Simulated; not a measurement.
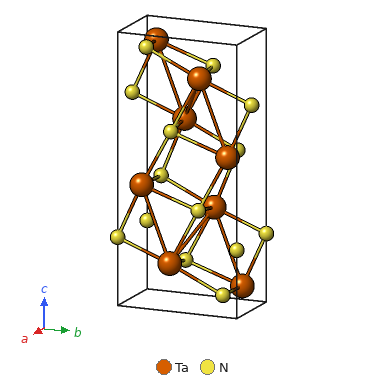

System: Ta₄N₅, space group I4/m (No. 87). The picture shows the cell.

The given structure:
```
CELL_PARAMETERS angstrom
0.00000 0.00000 -4.25378
-3.41280 -3.41280 -2.12689
-6.82560 6.82560 0.00000
ATOMIC_POSITIONS crystal
Ta 0.19463 0.61074 0.33976
Ta 0.69463 0.61074 0.83976
Ta 0.08976 0.82049 0.05537
Ta 0.58976 0.82049 0.55537
Ta 0.91024 0.17951 0.44463
Ta 0.41024 0.17951 0.94463
Ta 0.80537 0.38926 0.16024
Ta 0.30537 0.38926 0.66024
N 0.00000 0.00000 0.25000
N 0.50000 0.00000 0.75000
N 0.10704 0.78591 0.55113
N 0.60704 0.78591 0.05113
N 0.30113 0.39774 0.14296
N 0.80113 0.39774 0.64296
N 0.69887 0.60226 0.35704
N 0.19887 0.60226 0.85704
N 0.89296 0.21409 0.94887
N 0.39296 0.21409 0.44887
```

Method: rigid slide of a crystal across a plane by tilting cell vector c, one fault a cell, unrelaxed, by plane-wave density functional theory with PAW datasets, free energies less that of the undisturbed cell; scalar-relativistic. Level: PBEsol, no spin polarisation.

- wave cutoff: 420 eV
- k mesh: 10×8×4
- occupations: Gaussian
- smearing width: 0.15 eV
- k shift: (0, 0, 0) (mesh steps)
- start: relaxed
- height of the cut: 0 (fraction of cell vector c)
- slip vector: (0, 1) (multiples of cell vectors a and b)

Predict the fault energy and shear traction against slip. The slip takes the values 0.0, 0.2, 0.4, 0.6, 0.8.

The highest fault energy among the points, a lower bound to the barrier to rigid slip along this vector, is 38000 mJ/m² at slip 0.4; no local minimum, hence no metastable fault, shows among the points. The shear traction goes from 0 GPa at slip 0.0 to −76 GPa at 0.8, not monotonically, with a high of 337 GPa at 0.2 and a low of −180 GPa at 0.6.

```json
{"slip (fraction of the slip vector)": "0.0", "fault energy (mJ/m²)": "0.0", "shear traction (GPa)": "0"}
{"slip (fraction of the slip vector)": "0.2", "fault energy (mJ/m²)": "16010.9", "shear traction (GPa)": "337"}
{"slip (fraction of the slip vector)": "0.4", "fault energy (mJ/m²)": "37998.4", "shear traction (GPa)": "-115"}
{"slip (fraction of the slip vector)": "0.6", "fault energy (mJ/m²)": "16494.0", "shear traction (GPa)": "-180"}
{"slip (fraction of the slip vector)": "0.8", "fault energy (mJ/m²)": "5000.7", "shear traction (GPa)": "-76"}
```

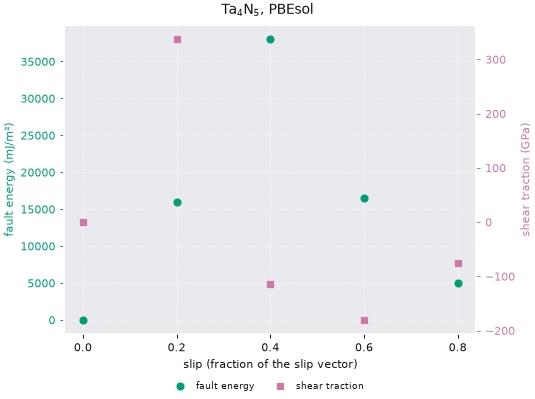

Note: atoms far too close at some points of the scan.

Run times: 5 of the runs behind this (PBEsol single point; inputs of 18 atoms) needed 94 s to 2.5 min of wall time each (median 1.8 min), on 2 threads of Arm Neoverse V2. Launch command: `dft run input.yaml --threads 2 --pin off --max-ram 5120MiB --backend cpu --events-out ev --progress --plain --runs-dir out`. The hosts were shared, so the times are rough. The program was a development build.
